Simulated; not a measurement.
# BPO$_{4}$: what the fields show

```yaml
crystal:
  lattice:
    - [4.30247, 0.00000, 0.00000]
    - [0.00000, 4.30247, 0.00000]
    - [0.00000, 0.00000, 6.82237]
  atoms:
    - { symbol: B, position: [0.50000, 0.00000, 0.25000] }
    - { symbol: B, position: [0.00000, 0.50000, 0.75000] }
    - { symbol: P, position: [0.00000, 0.00000, 0.00000] }
    - { symbol: P, position: [0.50000, 0.50000, 0.50000] }
    - { symbol: O, position: [0.25936, 0.14508, 0.12705] }
    - { symbol: O, position: [0.64508, 0.24064, 0.37295] }
    - { symbol: O, position: [0.74064, 0.85492, 0.12705] }
    - { symbol: O, position: [0.35492, 0.75936, 0.37295] }
    - { symbol: O, position: [0.75936, 0.64508, 0.62705] }
    - { symbol: O, position: [0.14508, 0.74064, 0.87295] }
    - { symbol: O, position: [0.24064, 0.35492, 0.62705] }
    - { symbol: O, position: [0.85492, 0.25936, 0.87295] }
```

Space group I-4; a structure from a database of computed crystals, not necessarily the ambient phase; changed on purpose from its base cell (biaxial strain in the a-b plane, c and atoms relaxed: -3.0 %).

Theory: DFT PBE, scalar-relativistic, plane waves, PAW.

The density is the valence pseudo-density of a PAW calculation; it isn't the true density close to the nuclei.

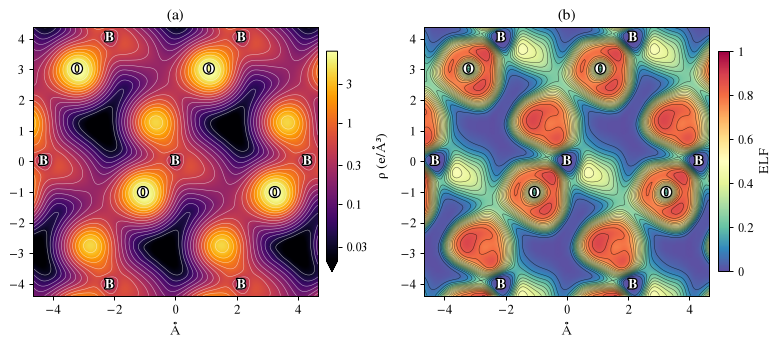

Figure 1. (a) valence pseudo-density; (b) electron localisation function on the (101) plane of the conventional cell.

What do the fields say about this system?

- Atoms in the plane: B and O.
- Atoms just off the plane (P, 0.9 Å away and O, 0.4 Å away) can leave unmarked features too.
- B–O (1.47 Å): ρ at the midpoint is about 1.6 e/Å³; the ELF peaks at about 0.90 between the atoms; a shared but strongly polarised pair.
- Between the atoms the lowest density in this plane is 0.01 e/Å³.
- The ELF also peaks beside O, away from the bonds: lone-pair regions.

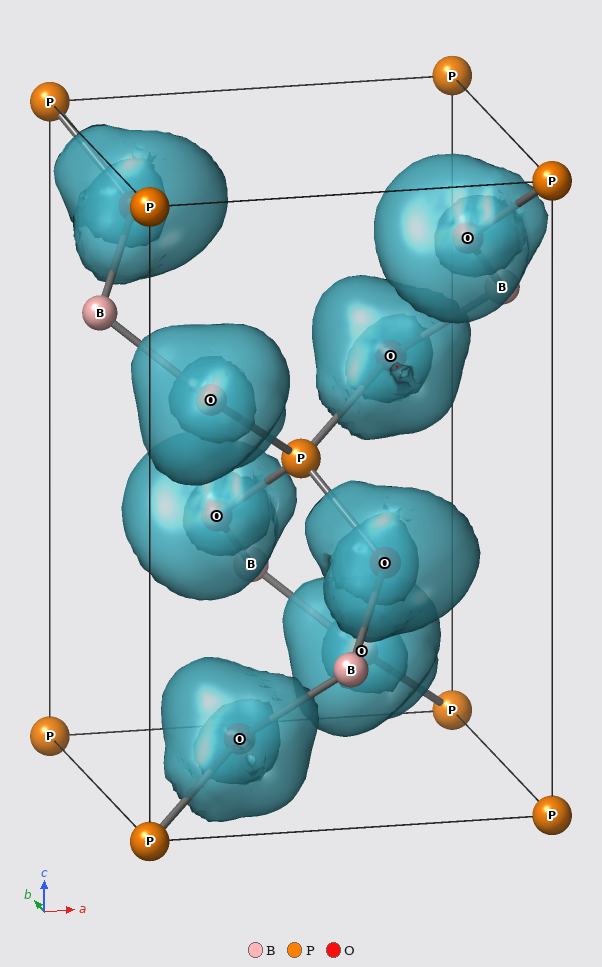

Figure 2. Isosurface of the electron localisation function at 0.75 (cyan), seen slightly off an axis. Only the valence region is drawn (cores and ρ < 0.01 e/Å³ removed). Sticks mark near contacts.

Identify the bonds, lone pairs and shells in this picture.

The surface consists of eight regions on O in which the atom's valence shell and bonds are merged, counted in one cell of 12 atoms. Regions shared between cells count once. Along the contacts the grid gives the following. P–O (1.54 Å): the ELF peaks at about 0.85 between the atoms, as expected for a polar covalent bond.

Metal or insulator at this level of theory?

It is gapped, with a Kohn–Sham gap of 7.3 eV on the k-point mesh (the band edges may lie off the mesh, which would make the gap smaller).

The PBE cell relaxation behind this (12 atoms in its input) took 86 s of wall time on one thread of Intel Xeon 6975P-C (Granite Rapids), with a peak memory of 0.48 GiB. The command was `dft run input.yaml --threads 1 --pin off --max-ram 2560MiB --backend cpu --events-out ev --progress --plain --runs-dir out`. The host was shared, so the time is rough. The program was a development build.
